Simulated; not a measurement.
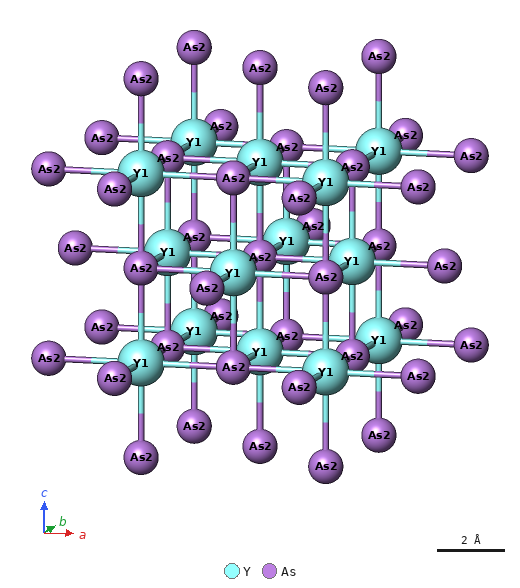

The starting point is a symmetric starting cell of YAs. A ball-and-stick model of the conventional cell (4 times the calculation's cell), seen slightly off an axis. Lengths and directions refer to the drawn axes.

Level of theory: DFT PBE, scalar-relativistic, plane waves, PAW. (plane-wave cutoff 420 eV; k-point mesh 12 × 12 × 12; occupations gaussian; smearing width 0.1 eV; no spin polarisation)

The variant: All lengths are scaled by −3.7 % (volume −10.8 %), the atoms keeping their fractional coordinates. No relaxation follows. The starting cell wasn't computed here and needn't be at equilibrium, so the pressure needn't be due to the change alone.

The input:
```yaml
crystal:
  lattice:
    - [0.0, 2.78457036, 2.78457036]
    - [2.78457036, 0.0, 2.78457036]
    - [2.78457036, 2.78457036, 0.0]
  atoms:
    - { symbol: "Y", position: [0.0, 0.0, 0.0] }
    - { symbol: As, position: [0.5, 0.5, 0.5] }
basis:
  ecutwfc: 420
kpoints:
  mp_grid: { grid: [12, 12, 12] }
hamiltonian:
  xc: pbe
scf:
  occupations: { method: gaussian, width: 0.1 }
output:
  forces: true
  stress: true
  eigenvalues: true
```

Command:
```bash
dft run input.yaml --threads 1 --pin off --max-ram 1331MiB --backend cpu --events-out ev --progress --plain --runs-dir out
```

> What does the calculation give for the changed structure?

The pressure is 13.4 GPa (not all of it need come from the change, since the unchanged cell can be under pressure at this level too). All forces vanish by symmetry. Among the bonded contacts that change: As–Y 2.893 → 2.785 Å. The space group stays Fm-3m (No. 225).

Drawn alike, the variant:

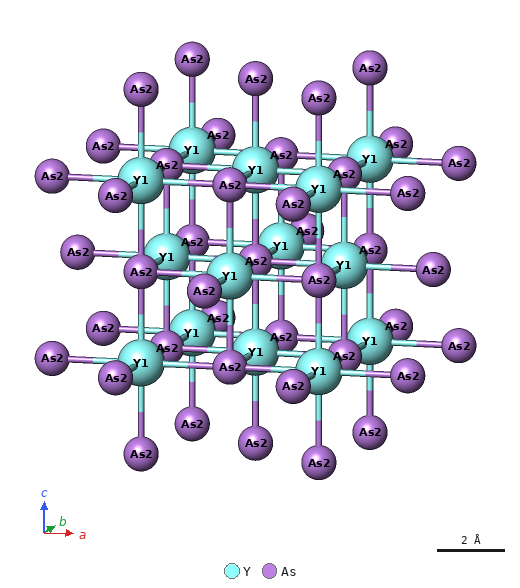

Time and hardware: the PBE single point behind this (2 atoms in its input) took 5.4 s of wall time on one thread (processor not recorded). The program was a development build.
